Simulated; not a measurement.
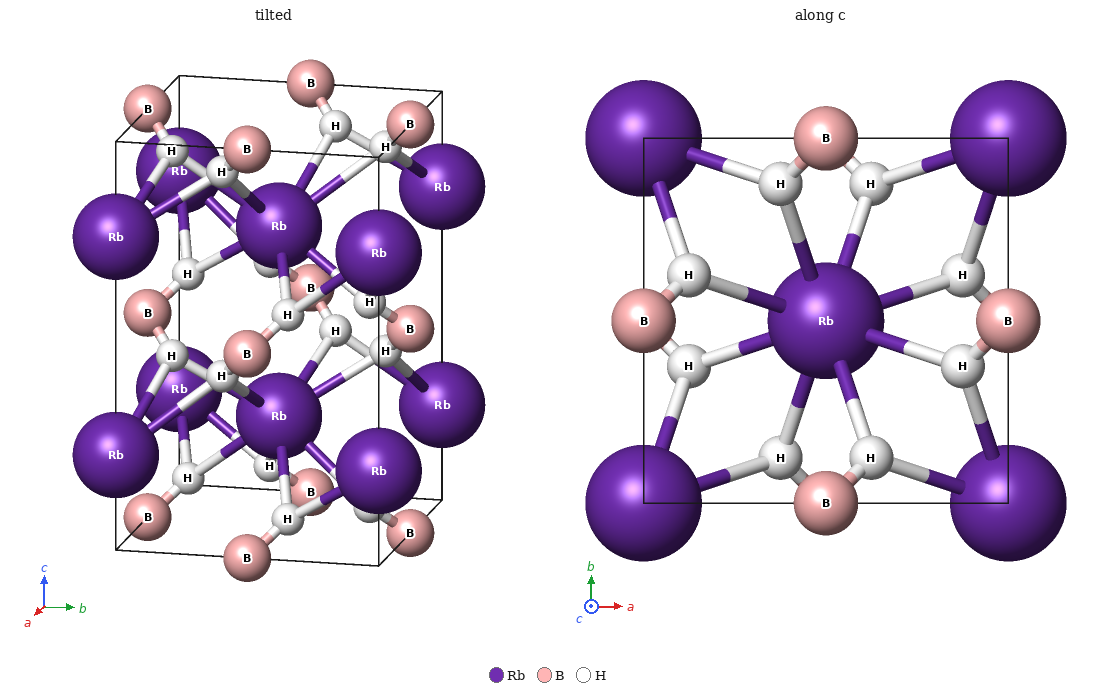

View slightly off an axis and along the c axis, drawn as a ball-and-stick model. The conventional unit cell is drawn as a box. Cell: a = 4.95 Å, b = 4.95 Å, c = 7.74 Å, α = 90.00°, β = 90.00°, γ = 90.00°.

Where the cell comes from: a measured structure from the Crystallography Open Database, scaled to 96.9 % of the listed volume. No relaxation was applied. It went into a calculation with the program.

Give a description of the structure.

The structure is one of RbBH4. Space group I-42m (No. 121), lattice body-centred tetragonal. Counting shared atoms by their share gives 4 Rb, 4 B, 16 H, or 24 atoms. Rb is coordinated by eight H at about 2.3 to 2.4 Å. Around each B lie four H in a tetrahedral arrangement at about 1.1 Å. Each H atom is coordinated by two Rb and one B (about 2.3 to 2.4 Å to Rb, 1.1 Å to B). The bonds build a three-dimensional framework.

Results below were computed with DFT, PAW plane waves, r2SCAN; the settings were an energy cutoff of 500 eV, k-points about 0.26 Å⁻¹ apart, Fermi-Dirac smearing of 0.074 eV, no spin polarisation.

Metal or not?

An insulator at this level, with a gap of 5.96 eV on the k-mesh.

How are the electrons shared out in a Bader analysis?

Rb +0.82 e; B +1.92 e; H -0.68 e.

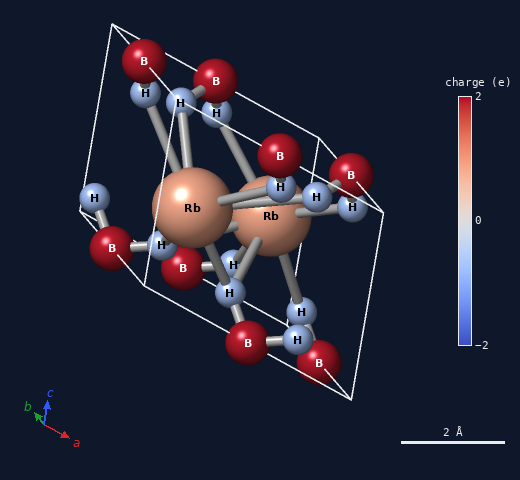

The atoms coloured by those charges. The run's cell of 12 atoms is drawn in a reduced setting, so axes and origin can differ from the first picture.

Has the structure come to rest?

No. The largest force is 3.26 eV/Å, on H. The pressure is 38.5 GPa, so the cell would expand.

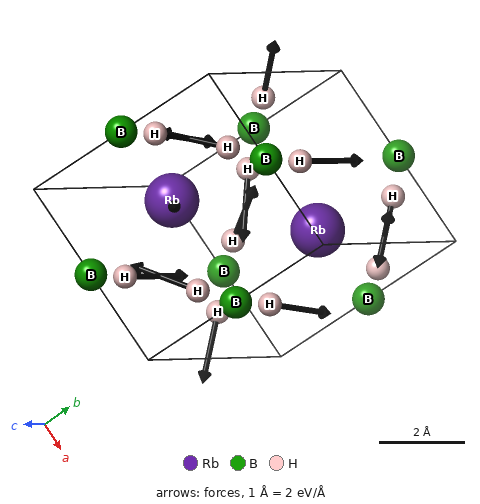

The forces as arrows. The run's cell of 12 atoms is drawn in a reduced setting, so axes and origin can differ from the first picture.

Cost: the run behind this (12 atoms in its input) took 2.4 min on one thread (processor not recorded). The program was a development build.
